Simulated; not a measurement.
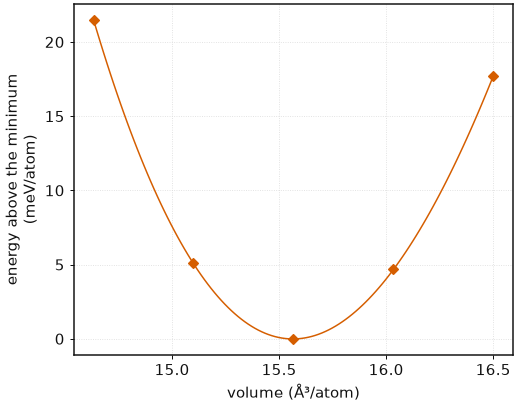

Plotted: energy above the minimum against volume for TiAl₃, space group I4/mmm (No. 139).

The given structure:
```
Ti Al
1.0
    -1.90777    1.90777    4.27700
     1.90777   -1.90777    4.27700
     1.90777    1.90777   -4.27700
Ti Al
1 3
Direct
  0.00000 0.00000 0.00000
  0.50000 0.50000 0.00000
  0.75000 0.25000 0.50000
  0.25000 0.75000 0.50000
```

How it was computed, with an electronic-structure code: third-order Birch-Murnaghan fit to density functional energies at scaled volumes of the given relaxed cell, shape and atoms relaxed at each volume (as far as symmetry leaves them free); energies count from the fitted minimum; plane waves with PAW datasets, Γ-centred k mesh. Level: PBEsol, no spin polarisation.

```tsv
setting	value
wave cutoff	420 eV
k mesh	16×16×16
occupations	Gaussian
smearing width	0.1 eV
```

From this curve and the settings, what does the calculation give for the pressure at the same points?

The pressure falls from 7.81 GPa at volume 14.633 Å³/atom to −5.77 GPa at 16.501 Å³/atom, and changes sign near 15.57 Å³/atom.

```
volume (Å³/atom)  pressure (GPa)
          14.633            7.81
          15.100            3.60
          15.567            0.00
          16.034           -3.11
          16.501           -5.77
```

Wall-clock times with 4 atoms in the input, where recorded: PBEsol cell relaxation, 50 s on one thread of Intel Xeon Platinum 8488C (Sapphire Rapids); PBEsol fixed-volume relaxation (4 runs), 49 to 98 s each on one thread of AMD EPYC 7R43 (Zen 3). The times give a sense of scale, and aren't a controlled comparison. The hosts were shared, and the program was a development build.
